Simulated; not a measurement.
**Si₁₅BC₁₆ (cell charge −1, with a compensating background) (cell with a defect): density, localisation and related maps**

Input

```
crystal:
  lattice:
    - [-4.3567947893, 4.3567947893, -4.3567947893]
    - [4.3567947893, 4.3567947893, 4.3567947893]
    - [4.3567947893, -4.3567947893, -4.3567947893]
  atoms:
    - { symbol: B, position: [0.25, 0.25, 0.75] }
    - { symbol: Si, position: [0.0032292958, 0.4977071012, 0.75] }
    - { symbol: Si, position: [0.4977071012, 0.25, 0.5032292958] }
    - { symbol: Si, position: [0.75, 0.75, 0.75] }
    - { symbol: Si, position: [0.25, 0.4977071012, 0.5032292958] }
    - { symbol: Si, position: [0.4977071012, 0.0032292958, 0.75] }
    - { symbol: Si, position: [0.0022928988, 0.7555221946, 0.5022928988] }
    - { symbol: Si, position: [0.75, 0.25, 0.25] }
    - { symbol: Si, position: [0.4967707042, 0.4967707042, 0.2444778054] }
    - { symbol: Si, position: [0.7555221946, 0.0022928988, 0.5022928988] }
    - { symbol: Si, position: [0.0032292958, 0.25, -0.0022928988] }
    - { symbol: Si, position: [0.25, 0.75, 0.25] }
    - { symbol: Si, position: [0.0022928988, 0.0022928988, 0.2555221946] }
    - { symbol: Si, position: [0.7444778054, 0.4967707042, -0.0032292958] }
    - { symbol: Si, position: [0.4967707042, 0.7444778054, -0.0032292958] }
    - { symbol: Si, position: [0.25, 0.0032292958, -0.0022928988] }
    - { symbol: C, position: [0.25, 0.25, 0.5168922887] }
    - { symbol: C, position: [0.0006214886, 0.5018148033, 0.5006214886] }
    - { symbol: C, position: [0.4993785114, 0.25, 0.2511933147] }
    - { symbol: C, position: [0.7488066853, 0.7488066853, 0.4981851967] }
    - { symbol: C, position: [0.25, 0.4993785114, 0.2511933147] }
    - { symbol: C, position: [0.5018148033, 0.0006214886, 0.5006214886] }
    - { symbol: C, position: [-0.0018148033, 0.7488066853, 0.2488066853] }
    - { symbol: C, position: [0.7511933147, 0.25, -0.0006214886] }
    - { symbol: C, position: [0.4831077113, 0.4831077113, -0.0168922887] }
    - { symbol: C, position: [0.7488066853, -0.0018148033, 0.2488066853] }
    - { symbol: C, position: [0.0168922887, 0.25, 0.75] }
    - { symbol: C, position: [0.25, 0.7511933147, -0.0006214886] }
    - { symbol: C, position: [0.0006214886, 0.0006214886, 0.0018148033] }
    - { symbol: C, position: [0.7511933147, 0.4993785114, 0.75] }
    - { symbol: C, position: [0.4993785114, 0.7511933147, 0.75] }
    - { symbol: C, position: [0.25, 0.0168922887, 0.75] }
  host:
    lattice:
      - [0.0, 2.1783973946, 2.1783973946]
      - [2.1783973946, 0.0, 2.1783973946]
      - [2.1783973946, 2.1783973946, 0.0]
    atoms:
      - { symbol: Si, position: [0.25, 0.25, 0.25] }
      - { symbol: C, position: [0.0, 0.0, 0.0] }
total_charge: -1
basis:
  ecutwfc: 420
  xc_grid: 2
kpoints:
  mp_grid: { grid: [2, 2, 2], shift: [0.5, 0.5, 0.5] }
hamiltonian:
  xc: pbesol
scf:
  occupations: { method: gaussian, width: 0.02 }
output:
  forces: true
  stress: false
  eigenvalues: true
  charged_corrections:
    defect_position: [0.25, 0.25, 0.75]
    epsilon: [[10.4361, 0.0, 0.0], [0.0, 10.4361, 0.0], [0.0, 0.0, 10.4361]]
  write_density: true
  write_potential: true
  elf: true
  volumetric_format: npy
relax:
  adjacent_minimum: "off"
  f_tol: 0.03
  max_steps: 40
```

Command:

```sh
dft run input.yaml --threads 8 --pin off --max-ram 16384MiB --backend cpu --events-out ev --progress --plain --runs-dir out
```

Level of theory: DFT PBEsol, scalar-relativistic, plane waves, PAW.

In a PAW calculation such maps are meaningful between the atoms, not at the nuclei.

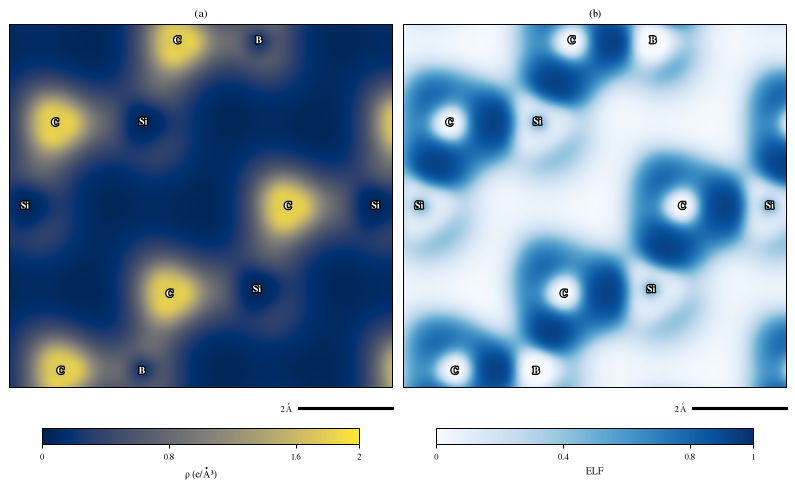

Figure 1. (a) valence charge density (pseudo); (b) electron localisation function on the (101̄) plane of the calculation cell.

What do the fields say about this system?

Answer. The section cuts through B, Si and C sites.
B–C (1.76 Å): the density is about 0.94 e/Å³ at the midpoint; the ELF peaks at about 0.95 between the atoms: a covalent bond.
Si–C (1.91 Å): the density is about 0.86 e/Å³ at the midpoint; the ELF peaks at about 0.95 between the atoms (localised, covalent bonding).
Between the atoms the lowest density in this plane is 0.05 e/Å³.

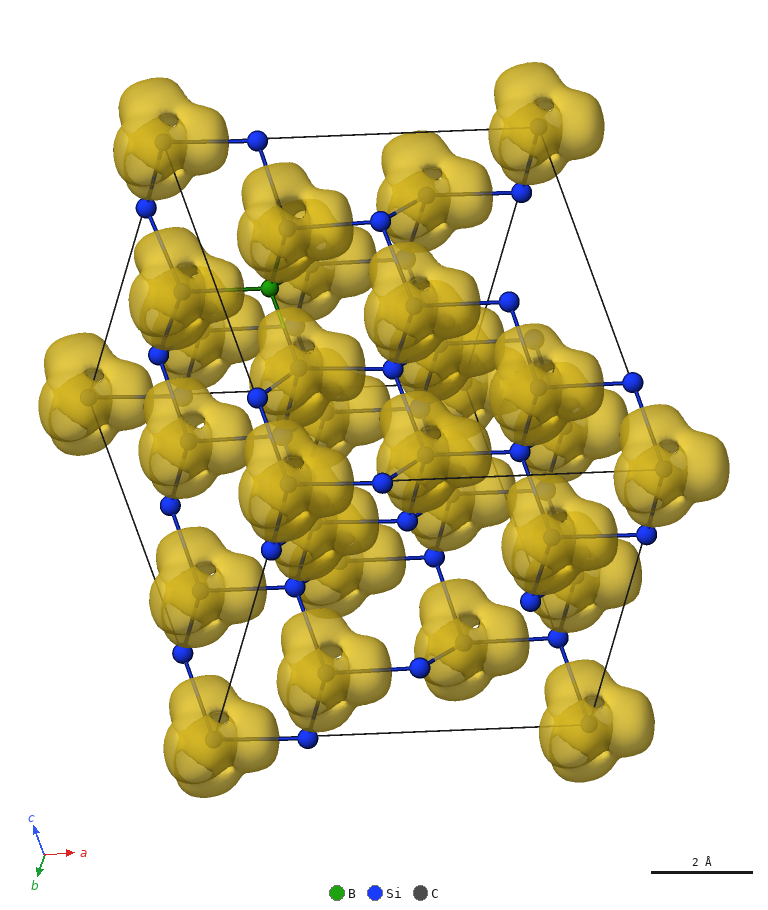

Figure 2. Isosurface of the electron localisation function at 0.7 (yellow), seen at an oblique angle. Only the valence region is drawn (cores and ρ < 0.01 e/Å³ removed). Sticks mark near contacts.

What do the ELF domains correspond to?

Answer. At this value the surface marks out 16 regions on C in which the atom's valence shell and bonds are merged, counted in one cell of 32 atoms. Any copies at cell faces, edges or corners count once. Along the contacts the grid gives the following. Si–C (1.89 Å): the ELF peaks at about 0.95 between the atoms, as expected for a covalent bond.

Does the calculation make it a metal, or give it a gap?

Answer. It is gapped, with a Kohn–Sham gap of 2.4 eV on the k-point mesh (the band edges may lie off the mesh, which would make the gap smaller).

Timing: the PBEsol relaxation behind this (32 atoms in its input) took 4.8 s on 8 threads of Arm Neoverse V2, with a peak memory of 0.66 GiB. The machine was shared with other jobs. The program was a development build.
